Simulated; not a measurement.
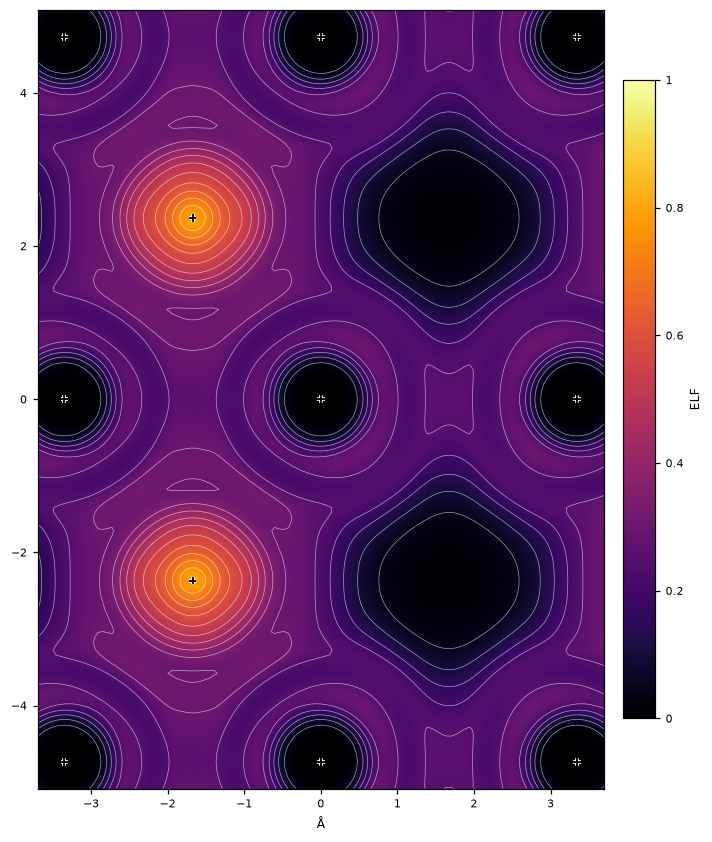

The electron localisation function on a plane through atoms (crosses mark nuclei in the plane).

Level of theory: DFT PBE, scalar-relativistic, plane waves, PAW.

Candidates:
A. In2Au, a = 6.69 Å, b = 6.69 Å, c = 6.69 Å, α = 90.00°, β = 90.00°, γ = 90.00°. Space group Fm-3m; computed without spin polarisation.
B. SnTe (slab), a = 4.53 Å, b = 4.53 Å, c = 27.96 Å, α = 90.00°, β = 90.00°, γ = 120.00°. 
C. Sb7Mo3, a = 9.66 Å, b = 9.66 Å, c = 9.66 Å, α = 90.00°, β = 90.00°, γ = 90.00°. Space group Im-3m; computed without spin polarisation.

> Which system is this?

Candidate A: In2Au on the (011) plane of the conventional cell, which holds In and Au. In–Au (2.90 Å): the ELF is about 0.30 at the midpoint; no shared electron pair shows on this line.

Wall times: PBE cell relaxation (2 runs, 3 to 20 atoms), 19 s to 3.1 min each on 1 to 8 threads; PBE relaxation (8 atoms), 5.8 min on one thread. They ran on Arm Neoverse V1. Each time covers all that its run computed. The hosts were shared, and the program was a development build.
